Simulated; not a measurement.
**Two runs on TiAl₃**

System: TiAl₃ (I4/mmm, 4 atoms in the cell).
Method of run 1: Kohn-Sham DFT of a periodic cell, RPBE with D3(BJ), built-in PAW, no spin polarisation.

The structure derives from a Materials Project entry. Text and figures count atoms from 1; the logs count them from 0 in places.

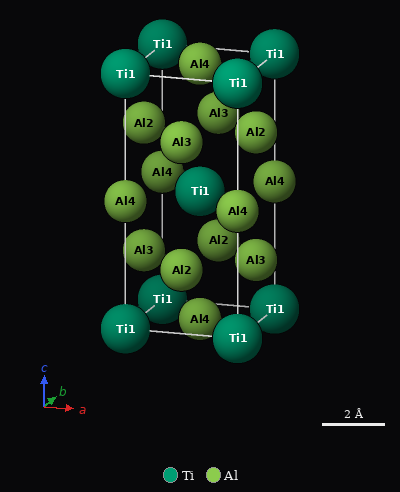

Figure 1. The starting structure (spheres-only view of the cell 2 times as large as that of the calculation, set on its symmetry axes, seen slightly off an axis; atoms are numbered from 1 in the order of the input). An atom can appear more than once, as a periodic image.

### Input, run 1
```yaml
crystal:
  lattice:
    - [-1.9111067713, 1.9111067713, 4.2806687947]
    - [1.9111067713, -1.9111067713, 4.2806687947]
    - [1.9111067713, 1.9111067713, -4.2806687947]
  atoms:
    - { symbol: Ti, position: [0.0, 0.0, 0.0] }
    - { symbol: Al, position: [0.25, 0.75, 0.5] }
    - { symbol: Al, position: [0.75, 0.25, 0.5] }
    - { symbol: Al, position: [0.5, 0.5, 0.0] }
hamiltonian:
  xc: rpbe
  pseudopotentials: { kind: paw }
  dispersion: d3bj
kpoints:
  mp_grid: { grid: [10, 10, 10] }
scf:
  occupations: { method: fermi_dirac, width: 0.05 }
output:
  forces: true
  stress: true
  eigenvalues: true
  write_density: true
  write_potential: true
  elf: true
  volumetric_format: npy
relax:
  f_tol: 0.01
  max_steps: 40
  cell: { stress_tol: 0.05 }
```

Command:
```bash
dft run input.yaml --threads 2 --pin off --max-ram 5632MiB --backend cpu --events-out ev --progress --plain --runs-dir out
```

Hardware: 2 threads of AMD EPYC (Zen 5), 32 GiB of memory available, shared host.

### Output, shortened to warnings, some set-up lines, iterations and results (run 1)
```
Basis set: ecut = 420 eV, 1203 PW (Γ), exchange–correlation on 72×72×72 points (8 copies of the dense FFT grid, shifted against one another)
Symmetry: 16 space group operations
k-points: 102 of 1000
Initial density: superposition of atomic densities (neutral atoms: chi_scale 0, normalization atom), corrected by the library's trained network
[...]
SCF iter   1: F=—  HF=-4136.186557 eV  |F-HF|=—  |Δ(HF+E_count)|=         —  Δρ=3.31e-3  dr2=9.48e-3  ethr=1.77e-3  ⟨swp⟩=5.7  Hψ=8957  notcnv=0
SCF iter   2: F=—  HF=-4136.185482 eV  |F-HF|=—  |Δ(HF+E_count)|=   1.07e-3  Δρ=1.85e-3  dr2=2.76e-3  ethr=4.52e-5  ⟨swp⟩=1.4  Hψ=2398  notcnv=0
SCF iter   3: F=—  HF=-4136.185170 eV  |F-HF|=—  |Δ(HF+E_count)|=   3.12e-4  Δρ=3.13e-4  dr2=6.39e-5  ethr=1.31e-5  ⟨swp⟩=2.1  Hψ=1783  notcnv=0
SCF iter   4: F=—  HF=-4136.185176 eV  |F-HF|=—  |Δ(HF+E_count)|=   5.92e-6  Δρ=4.47e-5  dr2=1.38e-6  ethr=3.04e-7  ⟨swp⟩=1.9  Hψ=2003  notcnv=0
SCF iter   5: F=-4136.185176 eV  HF=-4136.185176 eV  |F-HF|=4.87e-9  |Δ(HF+E_count)|=   3.50e-7  Δρ=8.76e-6  dr2=3.31e-8  ethr=6.55e-9  ⟨swp⟩=2.0  Hψ=2094  notcnv=0
[... 56 lines ...]
SCF iter   6: F=-4137.018029 eV  HF=-4137.018029 eV  |F-HF|=1.82e-12  |Δ(HF+E_count)|=  1.82e-12  Δρ=1.99e-8  dr2=2.31e-13  ethr=1.00e-12  ⟨swp⟩=1.0  Hψ=1530  notcnv=0
SCF iter   7: F=-4137.018029 eV  HF=-4137.018029 eV  |F-HF|=9.09e-13  |Δ(HF+E_count)|=  9.09e-13  Δρ=9.50e-9  dr2=5.02e-14  ethr=1.00e-12  ⟨swp⟩=1.0  Hψ=1530  notcnv=0
SCF iter   8: F=-4137.018029 eV  HF=-4137.018029 eV  |F-HF|=0.00e0  |Δ(HF+E_count)|=  9.09e-13  Δρ=2.58e-9  dr2=3.78e-15  ethr=1.00e-12  ⟨swp⟩=2.0  Hψ=4126  notcnv=0
SCF 8 converged in 8 iterations: F = -4137.018029 eV  dr2 = 3.78e-15
relax step   8: F+E_penalty+E_count = -4137.01802909 eV  Δ(F+E_penalty+E_count) = +6.997e-6 eV  max|allowed force component| = 6.939e-18 eV/Å  Δτ_max = 0.0000 Å  P = +0.004 …
basis re-selected at this cell: Δ(F+E_penalty+E_count) = +6.997e-6 eV, ΔP = -0.000 GPa vs the last step (what re-selecting the basis moved, of the pressure what is left beyond the Pulay correction that the steps carried, after the strain that the cell walked since its last selection, with what the …
SCF converged after 8 iterations
Free energy (F): -4137.018029 eV
Harris-Foulkes:  -4137.018029 eV  (|F-HF|=0.00e0)
Internal energy: -4137.006402 eV  (E = F + TS)
E sigma→0 (E₀):  -4137.012216 eV
Entropy (-TS):   -0.011627 eV (-2.907 meV/atom)
Fermi energy:    12.060290 eV
--- Per-component energies (eV) ---
  E_band       = -100.892662
  E_kinetic    = 359.500434
  E_local      = -1096.932149  (includes V_loc(G=0)·N_el)
  E_nonlocal   = 41.044268
  E_hartree    = 499.139574
  E_xc         = -224.517682
  E_vxc        = -218.240805  (∫ρ·V_xc dr)
  E_paw        = -2465.410598  (= ΣΔE_a)
  E_vpaw       = -184.543685  (= ΣTr[D̂ρ^β])
  E_aug_tail   = 0.000129  (compensation charges beyond the density's cutoff)
  E_ewald      = -1238.456590
  E_disp       = -11.269735  (pairwise vdW)
  E_core_change = -0.104054  (= ΣΔE_core)
  E_smearing   = -0.011627  (= −TS)
  E_closure    = 0.000000  (closes the sum)
  Σ components = -4137.018029   (vs F -4137.018029, Δ=0.00e0)
--- Forces (eV/Å), atoms counted from 1 ---
  atom   1  Ti     0.00000000     0.00000000     0.00000000
  atom   2  Al     0.00000000    -0.00000000     0.00000000
  atom   3  Al    -0.00000000    -0.00000000     0.00000000
  atom   4  Al     0.00000000     0.00000000    -0.00000000
  max |Σ_I F_I| component: 3.47e-18 eV/Å
--- Stress (GPa, compression-positive) ---
       -0.000564       0.000000       0.000000
        0.000000      -0.000564       0.000000
        0.000000       0.000000       0.011939
  P = ⅓ Tr σ = 0.0036 GPa (0.036 kbar)
--- Relaxed structure (6 steps of the walk, 6 accepted, 2 SCFs on fresh bases) ---
  F+E_penalty+E_count = -4137.01802909 eV   max|allowed force component| = 6.939e-18 eV/Å   (the final SCF, on the basis selected at the relaxed cell)
  cell:  # Å, volume = 52.1454 Å³
    - [-1.801891809265842, 1.801891809265842, 4.0151225204670515]
    - [1.801891809265842, -1.801891809265842, 4.0151225204670515]
    - [1.801891809265842, 1.801891809265842, -4.0151225204670515]
  atoms:
[...]
```

Run 2 used a changed input.

### The two runs side by side

```csv
quantity,run 1,run 2
outcome,converged,converged
free energy per atom (eV),−1034.2545,−1032.3464
"energy per atom, smearing taken to zero (eV)",−1034.2531,−1032.3447
gap on the mesh (eV),0.00,0.00
pressure (GPa),0.00,−0.03
volume per atom (Å³),13.04,15.39
largest force (eV/Å),0.000,0.000
SCF iterations,50,26
irreducible k-points,102,102
wall time (shared host),10 s,6 s
```

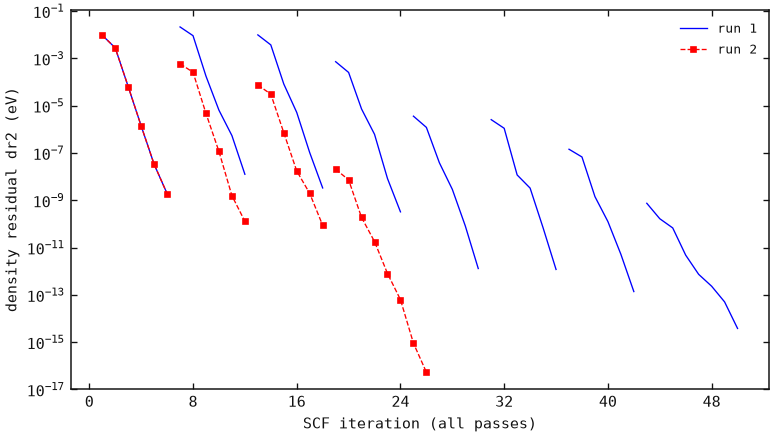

Figure 2. Convergence of the two runs: density residual dr2 against the SCF iteration. A break in a curve parts two SCF passes. Run 1 takes 50 iterations in all, and run 2 takes 26.

Which change of the input explains these differences?

The change (lines with − go, lines with + come):
```diff
-  dispersion: d3bj
+  dispersion: d4
```

The total energies belong to different models, so their difference says nothing on which is more stable or more accurate. The volume per atom goes from 13.04 to 15.39 Å³. The SCF takes 26 iterations over all geometry steps against 50. On the same kind of shared host run 2 took about 0.59 times as long.

### Output, shortened to warnings, some set-up lines, iterations and results (run 2)
```
Basis set: ecut = 420 eV, 1203 PW (Γ), exchange–correlation on 72×72×72 points (8 copies of the dense FFT grid, shifted against one another)
Symmetry: 16 space group operations
k-points: 102 of 1000
Initial density: superposition of atomic densities (neutral atoms: chi_scale 0, normalization atom), corrected by the library's trained network
[...]
SCF iter   1: F=—  HF=-4129.381294 eV  |F-HF|=—  |Δ(HF+E_count)|=         —  Δρ=3.31e-3  dr2=9.48e-3  ethr=1.77e-3  ⟨swp⟩=5.7  Hψ=8957  notcnv=0
SCF iter   2: F=—  HF=-4129.380219 eV  |F-HF|=—  |Δ(HF+E_count)|=   1.07e-3  Δρ=1.85e-3  dr2=2.76e-3  ethr=4.52e-5  ⟨swp⟩=1.4  Hψ=2398  notcnv=0
SCF iter   3: F=—  HF=-4129.379907 eV  |F-HF|=—  |Δ(HF+E_count)|=   3.12e-4  Δρ=3.13e-4  dr2=6.39e-5  ethr=1.31e-5  ⟨swp⟩=2.1  Hψ=1783  notcnv=0
SCF iter   4: F=—  HF=-4129.379913 eV  |F-HF|=—  |Δ(HF+E_count)|=   5.92e-6  Δρ=4.47e-5  dr2=1.38e-6  ethr=3.04e-7  ⟨swp⟩=1.9  Hψ=2003  notcnv=0
SCF iter   5: F=-4129.379912 eV  HF=-4129.379912 eV  |F-HF|=4.87e-9  |Δ(HF+E_count)|=   3.50e-7  Δρ=8.76e-6  dr2=3.31e-8  ethr=6.55e-9  ⟨swp⟩=2.0  Hψ=2094  notcnv=0
[... 24 lines ...]
SCF iter   6: F=-4129.385423 eV  HF=-4129.385423 eV  |F-HF|=9.09e-13  |Δ(HF+E_count)|=  9.09e-13  Δρ=8.16e-9  dr2=6.23e-14  ethr=1.00e-12  ⟨swp⟩=1.0  Hψ=1530  notcnv=0
SCF iter   7: F=-4129.385423 eV  HF=-4129.385423 eV  |F-HF|=0.00e0  |Δ(HF+E_count)|=    0.00e0  Δρ=1.55e-9  dr2=9.05e-16  ethr=1.00e-12  ⟨swp⟩=1.0  Hψ=1530  notcnv=0
SCF iter   8: F=-4129.385423 eV  HF=-4129.385423 eV  |F-HF|=0.00e0  |Δ(HF+E_count)|=  9.09e-13  Δρ=3.40e-10  dr2=5.32e-17  ethr=1.00e-12  ⟨swp⟩=1.5  Hψ=3567  notcnv=0
SCF 4 converged in 8 iterations: F = -4129.385423 eV  dr2 = 5.32e-17
relax step   4: F+E_penalty+E_count = -4129.38542317 eV  Δ(F+E_penalty+E_count) = +3.633e-4 eV  max|allowed force component| = 5.204e-18 eV/Å  Δτ_max = 0.0000 Å  P = -0.027 …
basis re-selected at this cell: Δ(F+E_penalty+E_count) = +3.633e-4 eV, ΔP = -0.007 GPa vs the last step (what re-selecting the basis moved, of the pressure what is left beyond the Pulay correction that the steps carried, after the strain that the cell walked since its last selection, with what the …
SCF converged after 8 iterations
Free energy (F): -4129.385423 eV
Harris-Foulkes:  -4129.385423 eV  (|F-HF|=0.00e0)
Internal energy: -4129.372276 eV  (E = F + TS)
E sigma→0 (E₀):  -4129.378850 eV
Entropy (-TS):   -0.013147 eV (-3.287 meV/atom)
Fermi energy:    9.992859 eV
--- Per-component energies (eV) ---
  E_band       = -144.677284
  E_kinetic    = 345.723337
  E_local      = -1177.809458  (includes V_loc(G=0)·N_el)
  E_nonlocal   = 38.438124
  E_hartree    = 521.314071
  E_xc         = -219.420215
  E_vxc        = -211.452157  (∫ρ·V_xc dr)
  E_paw        = -2463.386001  (= ΣΔE_a)
  E_vpaw       = -182.205393  (= ΣTr[D̂ρ^β])
  E_aug_tail   = 0.000120  (compensation charges beyond the density's cutoff)
  E_ewald      = -1171.604707
  E_disp       = -2.523493  (pairwise vdW)
  E_core_change = -0.104054  (= ΣΔE_core)
  E_smearing   = -0.013147  (= −TS)
  E_closure    = 0.000000  (closes the sum)
  Σ components = -4129.385423   (vs F -4129.385423, Δ=0.00e0)
--- Forces (eV/Å), atoms counted from 1 ---
  atom   1  Ti     0.00000000     0.00000000    -0.00000000
  atom   2  Al     0.00000000     0.00000000     0.00000000
  atom   3  Al    -0.00000000    -0.00000000     0.00000000
  atom   4  Al    -0.00000000     0.00000000     0.00000000
  max |Σ_I F_I| component: 6.94e-18 eV/Å
--- Stress (GPa, compression-positive) ---
       -0.020464       0.000000       0.000000
        0.000000      -0.020464       0.000000
        0.000000      -0.000000      -0.041290
  P = ⅓ Tr σ = -0.0274 GPa (-0.274 kbar)
--- Relaxed structure (3 steps of the walk, 3 accepted, 1 SCFs on fresh bases) ---
  F+E_penalty+E_count = -4129.38542317 eV   max|allowed force component| = 5.204e-18 eV/Å   (the final SCF, on the basis selected at the relaxed cell)
  cell:  # Å, volume = 61.5657 Å³
    - [-1.9025173429428548, 1.9025173429428548, 4.252279750474617]
    - [1.9025173429428548, -1.9025173429428548, 4.252279750474617]
    - [1.9025173429428548, 1.9025173429428548, -4.252279750474617]
  atoms:
[...]
```

For both runs: Points of doubt noted for this run: forces on files of another functional.
